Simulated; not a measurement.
Ca

Space group P6_3/mmc. This isn't the usual form at ambient conditions.

Input file:

```
crystal:
  lattice:
    - [3.98, 0.0, 0.0]
    - [-1.99, 3.4467811071, 0.0]
    - [0.0, 0.0, 6.52]
  atoms:
    - { symbol: Ca, position: [0.3333333333, 0.6666666667, 0.25] }
    - { symbol: Ca, position: [0.6666666667, 0.3333333333, 0.75] }
basis:
  ecutwfc: 500
  fft_grid_basis: typed
kpoints:
  mp_grid: { grid: [12, 12, 6] }
hamiltonian:
  xc: pbe
  pseudopotentials: { kind: paw }
scf:
  occupations: { method: gaussian, width: 0.05 }
output:
  forces: true
  stress: true
  eigenvalues: true
  bader: true
  write_density: true
  volumetric_format: npy
  elf: true
```

Run with:

```sh
dft run input.yaml --threads 1 --pin off --max-ram 2560MiB --backend cpu --events-out ev --progress --plain --runs-dir out
```

The picture shows the conventional cell (a = 3.98 Å, b = 3.98 Å, c = 6.52 Å, α = 90.00°, β = 90.00°, γ = 120.00°).

The calculation used DFT PBE, scalar-relativistic, plane waves, PAW.

**Predict the deformation density (crystal less neutral atoms): where will charge gather?**

Over the whole cell, outside the masked cores, the largest gain, 0.012 e/Å³, lies 2.8 Å from a calcium nucleus, and the largest loss, 0.010 e/Å³, lies 1.3 Å from a calcium nucleus.
In all about 0.11 e an atom is rearranged against the free atoms.

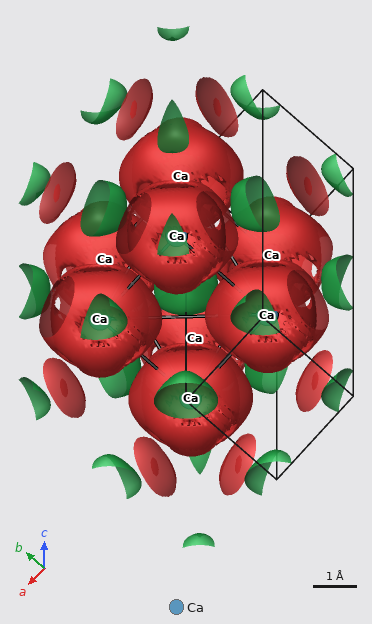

Computed deformation density: green surfaces at +0.008 and red ones at −0.008 e/Å³, in the conventional cell, repeated, seen at an oblique angle (the regions close to the nuclei are left out).

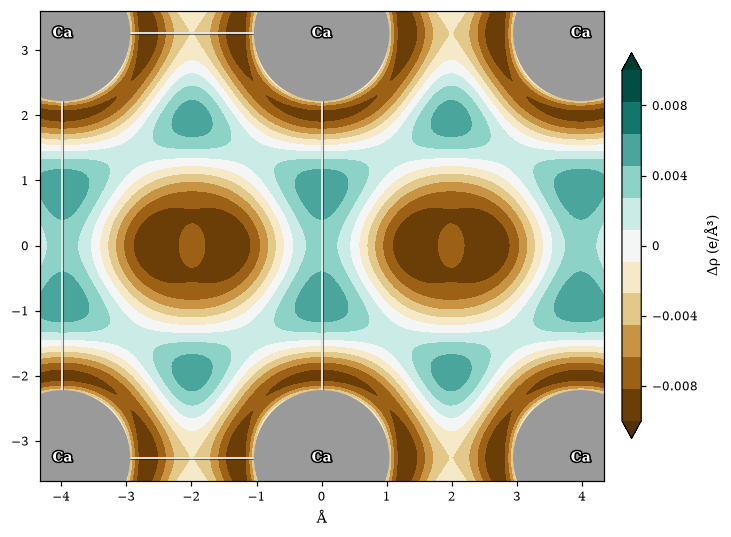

Computed deformation density: a map on the (100) plane of the conventional cell, with grey discs over the atomic cores.

Cores are masked to 1.0 Å (Ca).

The plotted fields are those of the smooth pseudo-waves, so they aren't physical inside the PAW spheres.

Cost of the run: 14 s on 1 thread of Arm Neoverse V1, on a shared host, peak memory 0.39 GiB.
